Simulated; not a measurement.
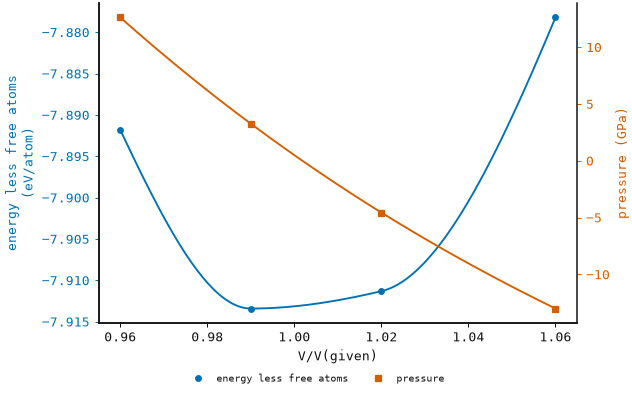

Figure. Energy less free atoms and pressure against V/V(given) for TiPt₃, space group Pm-3m (No. 221).

V(given) is 14.80 Å³/atom.

The energy less free atoms is −7.8918 eV/atom at V/V(given) 0.96 and −7.8782 eV/atom at 1.06; the lowest computed point is at V/V(given) 0.99 (−7.9134 eV/atom). The pressure falls from 12.6 GPa at V/V(given) 0.96 to −13.0 GPa at 1.06, and changes sign near 1.00.

Method: periodic Kohn-Sham DFT of a crystal at fixed atoms, scaled to the stated factor times the given cell; pressure positive in compression, energy less spherical unpolarised free atoms. Level: PBEsol.

```json
{"setting": "method", "value": "all-electron LAPW"}
{"setting": "relativity", "value": "scalar"}
{"setting": "k mesh", "value": "9×9×9"}
{"setting": "occupations", "value": "Fermi–Dirac"}
{"setting": "smearing width", "value": "0.05 eV"}
{"setting": "basis error target", "value": "0.5 (meV/atom)"}
{"setting": "nucleus", "value": "Gaussian"}
```

Cell as given: a = 3.897 Å, b = 3.897 Å, c = 3.897 Å, α = 90.00°, β = 90.00°, γ = 90.00°; 4 atoms.

Note: no spin-orbit coupling on heavy atoms.

Time and hardware: 4 timed runs behind this (inputs of 4 atoms) needed 2 to 2.1 min of wall time each, on one thread of Arm Neoverse V2. Launch command: `dft run input.yaml --threads 1 --pin off --max-ram 4096MiB --backend cpu --events-out ev --progress --plain --runs-dir out`. The hosts were shared, and the program was a development build.
